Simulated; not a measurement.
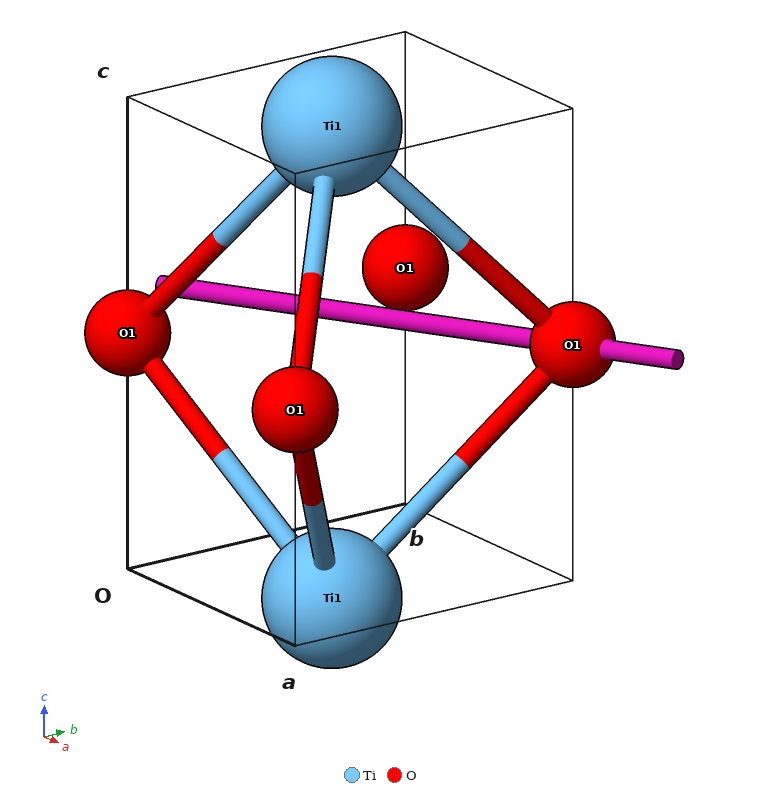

For TiO, the input geometry of an electronic-structure calculation (not necessarily at equilibrium): the coloured rod is the axis of a symmetry operation of the crystal. All values are computed from the atomic coordinates in the standard setting (tolerance 0.002 Å).

a = 3.031 Å, b = 3.031 Å, c = 3.238 Å, α = 90.00°, β = 90.00°, γ = 120.00°.

| atom | x | y | z |
| --- | --- | --- | --- |
| Ti1 | 0.6667 | 0.3333 | 0.0000 |
| O1 | 0.0000 | 0.0000 | 0.5000 |

Take the operation x, y, z → x, x−y+1, −z+1.

> What kind of operation is it, and where does it lie?

It is a 2-fold rotation, about the line along [2 1 0] through (0.400, 0.700, 1/2).

> Onto which atom does it carry each atom (up to whole multiples of a, b and c)?

Ti1 → Ti1, O1 → O1.

> What is the crystal's space group?

P-6m2, No. 187.

The run behind this (4 atoms in its input) needed 8.5 s of wall time on 2 threads (processor not recorded). The program was a development build.
